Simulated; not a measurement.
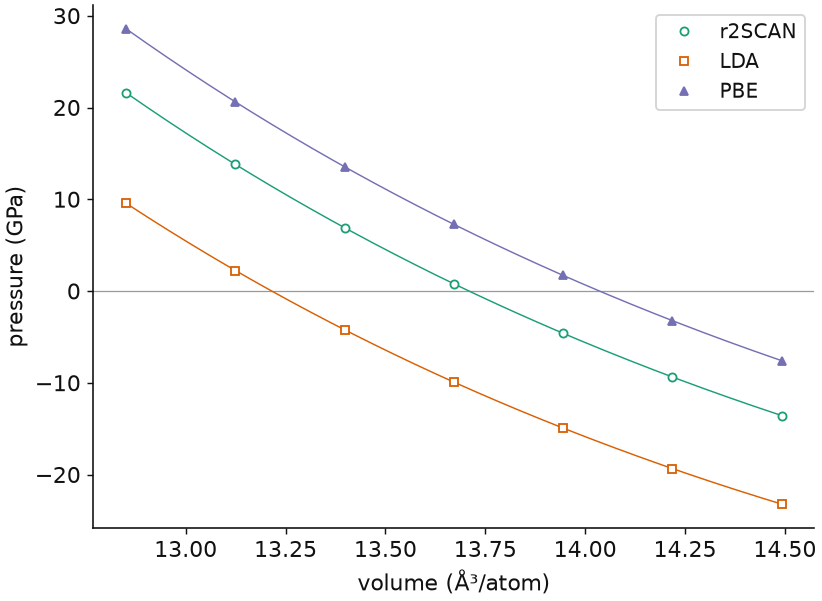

The figure shows the pressure against volume, with one curve for each functional, for Rh (space group Fm-3m).

Computed with an electronic-structure code: plane-wave DFT, no spin polarisation; energies at scaled volumes of the given cell, shape and fractions fixed, counted from the fit's minimum, third-order Birch-Murnaghan fit. All runs: no spin polarisation.

```csv
setting,value
k mesh,12×12×12
occupations,Fermi–Dirac
smearing width,0.05 eV
potentials,built-in PAW
```

Settings that differ: r2SCAN: density cutoff 2000 eV, wave cutoff 500 eV; LDA: density cutoff 1680 eV, wave cutoff 420 eV; PBE: density cutoff 1680 eV, wave cutoff 420 eV.

> Order the curves by fitted equilibrium volume, smallest first.

LDA 13.216, r2SCAN 13.710, PBE 14.037 Å³/atom.

> Order the curves by fitted bulk modulus, smallest first.

PBE 258.1, r2SCAN 282.5, LDA 318.7 GPa.

The computed values:

r2SCAN:
| volume (Å³/atom) | pressure (GPa) |
| --- | --- |
| 12.85 | 21.61 |
| 13.12 | 13.81 |
| 13.40 | 6.91 |
| 13.67 | 0.80 |
| 13.94 | −4.59 |
| 14.22 | −9.35 |
| 14.49 | −13.55 |

LDA:
| volume (Å³/atom) | pressure (GPa) |
| --- | --- |
| 12.85 | 9.57 |
| 13.12 | 2.25 |
| 13.40 | −4.21 |
| 13.67 | −9.91 |
| 13.94 | −14.92 |
| 14.22 | −19.33 |
| 14.49 | −23.20 |

PBE:
| volume (Å³/atom) | pressure (GPa) |
| --- | --- |
| 12.85 | 28.58 |
| 13.12 | 20.62 |
| 13.40 | 13.55 |
| 13.67 | 7.28 |
| 13.94 | 1.72 |
| 14.22 | −3.21 |
| 14.49 | −7.57 |

Wall time of the runs: PBE single point (7 runs), 0.6 to 0.84 s each; LDA single point (7 runs), 0.68 to 1 s each; r2SCAN single point (7 runs), 1.1 to 1.7 s each; PBE equation of state, 4.7 s; LDA equation of state, 5.6 s; r2SCAN equation of state, 8.8 s. They ran on 2 threads of AMD EPYC 7R43 (Zen 3). The times give a sense of scale, and aren't a controlled comparison. The hosts were shared, and the program was a development build.
